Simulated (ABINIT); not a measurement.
# Cs: positron calculation (part 2 of 2)

Continued. System: Cs (1 atom in the cell). Method: Kohn-Sham DFT of a periodic cell, PBEsol, JTH PAW PBE v2.0, no spin polarisation (ABINIT 10.8.3); cutoff 435.38 eV, 5×5×5 k-mesh, fermi-dirac of 0.2 eV. The structure derives from a Materials Project entry. The geometry was changed: volume scaled by 0.96.

Geometry of the input (Å; fractional positions):
```
-2.7129  2.7129  4.0419
2.7129  -2.7129  4.0419
2.7129  2.7129  -4.0419
Cs 0.0000  0.0000  0.0000
```

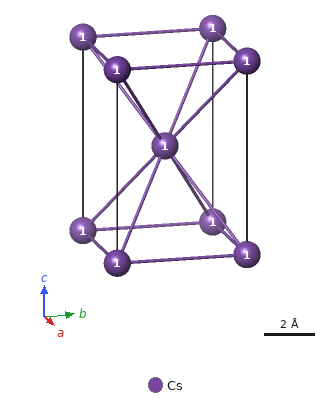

**Figure 1.** The structure (ball-and-stick view of the cell 2 times as large as that of the calculation, set on its symmetry axes, seen slightly off an axis; atoms are numbered from 1 in the order of the input).

What the program printed, continued
```
 cartesian forces (eV/Angstrom) at end:
    1     -0.00000000000000    -0.00000000000000    -0.00000000000000
 frms,max,avg= 0.0000000E+00 0.0000000E+00   0.000E+00  0.000E+00  0.000E+00 e/A
 length scales=  1.000000000000  1.000000000000  1.000000000000 bohr
              =  0.529177210544  0.529177210544  0.529177210544 angstroms
 Fermi (or HOMO) energy (hartree) =   0.00729   Average Vxc (hartree)=  -0.20020
 Eigenvalues (hartree) for nkpt=  18  k points:
 kpt#   1, nband=  9, wtk=  0.00800, kpt=  0.0000  0.0000  0.0000 (reduced coord)
  -0.86868   -0.38042   -0.38034   -0.38034   -0.05180    0.09434    0.10058    0.10058
   0.13050
      occupation numbers for kpt#   1
   2.00000    2.00000    2.00000    2.00000    1.99936    0.00001    0.00001    0.00001
   0.00000
 prteigrs : prtvol=0 or 1, do not print more k-points.

--- !EnergyTerms
iteration_state     : {dtset: 1, }
comment             : Components of total free energy in Hartree
kinetic             :  5.25685520990479E+00
hartree             :  5.11628722795448E+00
xc                  : -1.21251038920659E+01
Ewald energy        : -1.25844500426731E+01
psp_core            :  5.91195656519517E-01
local_psp           : -1.45869868139865E+01
PAW spherical_terms :  7.87776958622908E+00
internal            : -2.04544330681177E+01
'-kT*entropy'       : -5.34029117983925E-03
total_energy        : -2.04597733592976E+01
total_energy_eV     : -5.56738795385078E+02
...

--- !EnergyTermsDC
iteration_state     : {dtset: 1, }
comment             : '"Double-counting" decomposition of free energy'
band_energy         : -4.04071141977407E+00
Ewald energy        : -1.25844500426731E+01
psp_core            :  5.91195656519517E-01
xc_dc               : -1.22336815897442E+01
PAW spherical_terms :  7.81321482071573E+00
internal            : -2.04544325749562E+01
'-kT*entropy'       : -5.34029117983925E-03
total_energy_dc     : -2.04597728661360E+01
total_energy_dc_eV  : -5.56738781965468E+02
...

--- !EnergyTermsWithPAWCore
iteration_state     : {dtset: 1, }
comment             : 'Components of total free energy, including PAW core contributions'
Total energy        : -7.78385345985124E+03
Total energy DC     : -7.78385345935808E+03
Total energy (eV)   : -2.11809442978128E+05
Total energy DC (eV): -2.11809442964708E+05
...

 Cartesian components of stress tensor (hartree/bohr^3)
  sigma(1 1)=  7.62290904E-06  sigma(3 2)=  0.00000000E+00
  sigma(2 2)=  7.62290904E-06  sigma(3 1)=  0.00000000E+00
  sigma(3 3)=  8.94731300E-06  sigma(2 1)=  0.00000000E+00

-Cartesian components of stress tensor (GPa)         [Pressure= -2.3726E-01 GPa]
- sigma(1 1)=  2.24273727E-01  sigma(3 2)=  0.00000000E+00
- sigma(2 2)=  2.24273727E-01  sigma(3 1)=  0.00000000E+00
- sigma(3 3)=  2.63239037E-01  sigma(2 1)=  0.00000000E+00

================================================================================
== DATASET  2 ==================================================================

--- !DatasetInfo
iteration_state: {dtset: 2, }
dimensions: {natom: 1, nkpt: 1, mband: 1, nsppol: 1, nspinor: 1, nspden: 1, mpw: 1239, }
cutoff_energies: {ecut:  16.0, pawecutdg:  32.0, }
electrons: {nelect:   1.00000000E+00, charge:   0.00000000E+00, occopt:   2.00000000E+00, tsmear:   1.00000000E-02, }
meta: {optdriver: 0, ionmov: 0, optcell: 0, iscf: 17, paral_kgb: 0, }
...

 mkfilename : getden/=0, take file _DEN from output of DATASET   1.

 Real(R)+Recip(G) space primitive vectors, cartesian coordinates (Bohr,Bohr^-1):
 R(1)= -5.1266526  5.1266526  7.6380162  G(1)=  0.0000000  0.0975295  0.0654620
 R(2)=  5.1266526 -5.1266526  7.6380162  G(2)=  0.0975295  0.0000000  0.0654620
 R(3)=  5.1266526  5.1266526 -7.6380162  G(3)=  0.0975295  0.0975295  0.0000000
 Unit cell volume ucvol=  8.0298668E+02 bohr^3
 Angles (23,13,12)=  1.21737752E+02  1.21737752E+02  8.70155880E+01 degrees

 Coarse grid specifications (used for wave-functions):

 getcut: wavevector=  0.0000  0.0000  0.0000  ngfft=  40  40  40
         ecut(hartree)=     16.000   => boxcut(ratio)=   2.11080

 Fine grid specifications (used for densities):

 getcut: wavevector=  0.0000  0.0000  0.0000  ngfft=  54  54  54
         ecut(hartree)=     32.000   => boxcut(ratio)=   2.01386

--- Pseudopotential description ------------------------------------------------
- pspini: atom type   1  psp file is ./Cs.GGA_PBE-JTH.xml
 Pseudopotential format is: paw10
 basis_size (lnmax)=  6 (lmn_size= 18), orbitals=   0   0   1   1   2   2
 Spheres core radius: rc_sph= 2.20660278
 Shapefunction is SIN type: shapef(r)=[sin(pi*r/rshp)/(pi*r/rshp)]**2
 Radius for shape functions =  2.00394208
 Compensation charge density is not taken into account in XC energy/potential

--------------------------------------------------------------------------------

================================================================================

--- !BeginCycle
iteration_state: {dtset: 2, }
solver: {iscf: 17, nstep: 80, nline: 10, wfoptalg: 10, }
tolerances: {toldfe: 1.00E-07, }
...

     iter   Etot(hartree)      deltaE(h)  residm     nres2
 ETOT  1  -20.664015381965    -2.066E+01 3.568E-01 4.062E-02
 ETOT  2  -20.728772045261    -6.476E-02 3.434E-06 2.963E-02
 ETOT  3  -20.728770487324     1.558E-06 1.898E-13 1.019E-02
 ETOT  4  -20.728742615952     2.787E-05 4.872E-17 1.404E-04
 ETOT  5  -20.728772083515    -2.947E-05 2.140E-17 2.999E-06
 ETOT  6  -20.728771019839     1.064E-06 1.902E-18 3.802E-07
 ETOT  7  -20.728772083750    -1.064E-06 2.042E-18 2.701E-08
 ETOT  8  -20.728772083758    -8.100E-12 7.990E-26 4.639E-09
 ETOT  9  -20.728772082066     1.692E-09 6.866E-20 7.007E-11

 At SCF step    9, etot is converged :
  for the second time, diff in etot=  1.692E-09 < toldfe=  1.000E-07

--- !ResultsGS
iteration_state: {dtset: 2, }
comment   : Summary of ground state results
lattice_vectors:
- [ -5.1266526,   5.1266526,   7.6380162, ]
- [  5.1266526,  -5.1266526,   7.6380162, ]
- [  5.1266526,   5.1266526,  -7.6380162, ]
lattice_lengths: [  10.53112,   10.53112,   10.53112, ]
lattice_angles: [121.738, 121.738,  87.016, ] # degrees, (23, 13, 12)
lattice_volume:   8.0298668E+02
convergence: {deltae:  1.692E-09, res2:  7.007E-11, residm:  6.866E-20, diffor:  0.000E+00, }
etotal    :  -2.07287721E+01
entropy   :   0.00000000E+00
fermie    :  -2.68999215E-01
cartesian_stress_tensor: null
pressure_GPa: null
xred      :
- [  0.0000E+00,   0.0000E+00,   0.0000E+00, Cs]
cartesian_forces: null
force_length_stats: {min: null, max: null, mean: null, }
...

 Integrated electronic density in atomic spheres:
 ------------------------------------------------
 Atom  Sphere_radius  Integrated_density
    1        2.20660          0.00297760

--------------------------------------------------------------------------------
 Results for electron-positron annihilation:

2 computations of positron lifetime have been performed (with different enhancement factors).

########## Lifetime computation 1

 # Zero-positron density limit of Arponen and Pajanne provided by Boronski & Nieminen
   + GGA corrections
   Ref.: Boronski and R.M. Nieminen, Phys. Rev. B 34, 3820 (1986)
         B. Barbiellini, M.J. Puska, T. Torsti and R.M.Nieminen, Phys. Rev. B 51, 7341 (1995)
 # Enhancement factor of Boronski & Nieminen
   Ref.: Boronski and R.M. Nieminen, Phys. Rev. B 34, 3820 (1986)

 Positron lifetime                         (ps)   =  7.60721867E+02
 Positron lifetime with IPM for core elec. (ps)   =  7.53068836E+02
 Annihilation rate                         (ns-1) =  1.31454089E+00
 Annihilation rate with IPM for core elec. (ns-1) =  1.32789986E+00

 Annihilation rate core/valence decomposition:
   Core    contribution to ann.rate          (ns-1) =  1.22008263E-02
   Valence contribution to ann.rate          (ns-1) =  1.30234006E+00
   Core    contribution to ann.rate with IPM (ns-1) =  9.06523490E-03
   Valence contribution to ann.rate with IPM (ns-1) =  1.31883462E+00

 Annihilation rate PAW decomposition:
   Plane-wave contribution to ann.rate          (ns-1) =  1.32760679E+00
   Plane-wave valence contribution to ann.rate  (ns-1) =  1.30364854E+00
   On-site core contribution to ann.rate        (ns-1) = -1.17574257E-02
   On-site valence contribution to ann.rate     (ns-1) = -1.30847619E-03
   Plane-wave contribution to ann.rate with IPM (ns-1) =  1.33475584E+00
   Plane-wave core contrb. to ann.rate with IPM (ns-1) =  1.38130721E-02

########## Lifetime computation 2

 # Zero-positron density limit of Arponen and Pajanne provided by Boronski & Nieminen
   + GGA corrections
   Ref.: Boronski and R.M. Nieminen, Phys. Rev. B 34, 3820 (1986)
         B. Barbiellini, M.J. Puska, T. Torsti and R.M.Nieminen, Phys. Rev. B 51, 7341 (1995)
 # Enhancement factor of Boronski & Nieminen IN THE RPA LIMIT
   Ref.: Boronski and R.M. Nieminen, Phys. Rev. B 34, 3820 (1986)

 Positron lifetime                         (ps)   =  4.33047873E+02
 Positron lifetime with IPM for core elec. (ps)   =  4.27498983E+02
 Annihilation rate                         (ns-1) =  2.30921351E+00
 Annihilation rate with IPM for core elec. (ns-1) =  2.33918685E+00

 Annihilation rate core/valence decomposition:
   Core    contribution to ann.rate          (ns-1) =  1.16418398E-02
   Valence contribution to ann.rate          (ns-1) =  2.29757167E+00
   Core    contribution to ann.rate with IPM (ns-1) =  9.06523490E-03
   Valence contribution to ann.rate with IPM (ns-1) =  2.33012161E+00

 Annihilation rate PAW decomposition:
   Plane-wave contribution to ann.rate          (ns-1) =  2.32227971E+00
   Plane-wave valence contribution to ann.rate  (ns-1) =  2.29888016E+00
   On-site core contribution to ann.rate        (ns-1) = -1.17577053E-02
   On-site valence contribution to ann.rate     (ns-1) = -1.30848730E-03
   Plane-wave contribution to ann.rate with IPM (ns-1) =  2.34604325E+00
   Plane-wave core contrb. to ann.rate with IPM (ns-1) =  1.38130721E-02

      (*) IPM=Independent particle Model

================================================================================

 ----iterations are completed or convergence reached----

 Mean square residual over all n,k,spin=   68.662E-21; max=  68.662E-21
 reduced coordinates (array xred) for    1 atoms
       0.000000000000      0.000000000000      0.000000000000
 rms dE/dt=  0.0000E+00; max dE/dt=  0.0000E+00; dE/dt below (all hartree)
    1       0.000000000000      0.000000000000      0.000000000000

 cartesian coordinates (angstrom) at end:
    1      0.00000000000000     0.00000000000000     0.00000000000000
 length scales=  1.000000000000  1.000000000000  1.000000000000 bohr
              =  0.529177210544  0.529177210544  0.529177210544 angstroms
 Fermi (or HOMO) energy (hartree) =  -0.26900   Average Vxc (hartree)=  -0.23358
 Eigenvalues (hartree) for nkpt=   1  k points:
 kpt#   1, nband=  1, wtk=  1.00000, kpt=  0.0000  0.0000  0.0000 (reduced coord)
  -0.26900

--- !EnergyTerms
iteration_state     : {dtset: 2, }
comment             : Components of total free energy in Hartree
kinetic             :  2.37962128909977E-02
local_psp           : -2.66099850091425E-01
PAW spherical_terms : -1.40089818880837E-04
positronic          : -2.42443727019305E-01
electronic          : -2.04597728661360E+01
electron_positron_interaction: -2.66300040945758E-02
total_energy        : -2.07288465972499E+01
total_energy_eV     : -5.64060651191455E+02
...

--- !EnergyTermsDC
iteration_state     : {dtset: 2, }
comment             : '"Double-counting" decomposition of free energy'
band_energy         : -2.68999215019970E-01
PAW spherical_terms :  0.00000000000000E+00
electron_positron_dc:  2.66300031841713E-02
positronic          : -2.42369211835799E-01
electronic          : -2.04597728661360E+01
electron_positron_interaction: -2.66300040945758E-02
total_energy_dc     : -2.07287720820664E+01
total_energy_dc_eV  : -5.64058623530016E+02
...

== END DATASET(S) ==============================================================
================================================================================

 -outvars: echo values of variables after computation  --------
            acell      1.0000000000E+00  1.0000000000E+00  1.0000000000E+00 Bohr
           etotal1    -2.0459772866E+01
           etotal2    -2.0728772082E+01
            fcart1    -0.0000000000E+00 -0.0000000000E+00 -0.0000000000E+00
            fcart2     9.9999999999E+99  9.9999999999E+99  9.9999999999E+99
            rprim     -5.1266525993E+00  5.1266525993E+00  7.6380161826E+00
                       5.1266525993E+00 -5.1266525993E+00  7.6380161826E+00
                       5.1266525993E+00  5.1266525993E+00 -7.6380161826E+00
           strten1     7.6229090361E-06  7.6229090361E-06  8.9473129955E-06
                       0.0000000000E+00  0.0000000000E+00  0.0000000000E+00
           strten2     9.9999999999E+99  9.9999999999E+99  9.9999999999E+99
                       9.9999999999E+99  9.9999999999E+99  9.9999999999E+99
 Calculation completed.
```

Results in brief

| quantity | value |
| --- | --- |
| outcome | converged |
| space group (tolerance 0.01 Å) | I4/mmm (139) |
| electrons treated | 9 |
| free energy | −556.7388 eV |
| positron lifetime (one of the program's estimates) | 433.0 ps |
| Fermi energy of the self-consistent step | 0.198 eV |
| gap on the k-point mesh | none (metallic) |
| pressure | −0.24 GPa |
| largest force (length of the vector) | under 0.001 eV/Å |
| hardware | 1 thread of Arm Neoverse V1, 24 GiB of memory available, shared host |
| wall time | 17 s |
| peak memory | 0.13 GiB |

Points of doubt noted for this run: PAW basis incomplete for positron.
